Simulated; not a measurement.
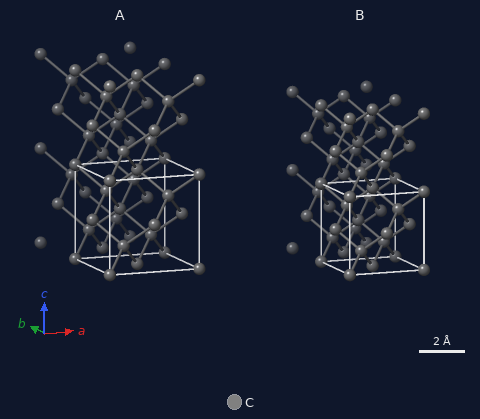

Two geometries of a crystal of C (a generated structure, set up in Fd-3m) (coarse preliminary run), drawn at one scale. One is the start of a relaxation, the other its converged end. The picture is a ball-and-stick view of the conventional cell (4 times the calculation's cell), repeated 1 × 2 × 2 with one cell outlined, seen slightly off an axis. Lengths and directions refer to the drawn axes.

Computed with DFT PBE, scalar-relativistic, plane waves, PAW. Set-up: plane-wave cutoff 420 eV; k-point mesh 8 × 8 × 8; occupations gaussian; smearing width 0.1 eV; no spin polarisation; cell and atoms relaxed; force threshold 0.05 eV/Å; at most 60 steps.

> Which of the two is the end point?

Structure B is the relaxed one. Case: Si → C on all its sites, cell and atoms relaxed. No atom moves by more than 0.005 Å relative to the cell. The drawn cell changes as follows: a = b = c 4.311 → 3.572 Å (−17.2 %); the volume changes by −43.1 %. Among the contacts that change: C–C 1.867 → 1.547 Å. The space group stays Fd-3m (No. 227). The energy falls by 1726 meV per atom in 6 accepted moves (8 points after the start). All forces vanish by symmetry, so only the cell relaxes. Pressure: −78.49 GPa at the start and 0.00 GPa at the end. The SCF was repeated twice at an unchanged geometry on a basis and grid sized afresh for the cell, which shifted the energy by 3.6 meV per atom at most. Cost: 4.3 s on 1 thread of Arm Neoverse V1 (shared host), peak memory 0.25 GiB.
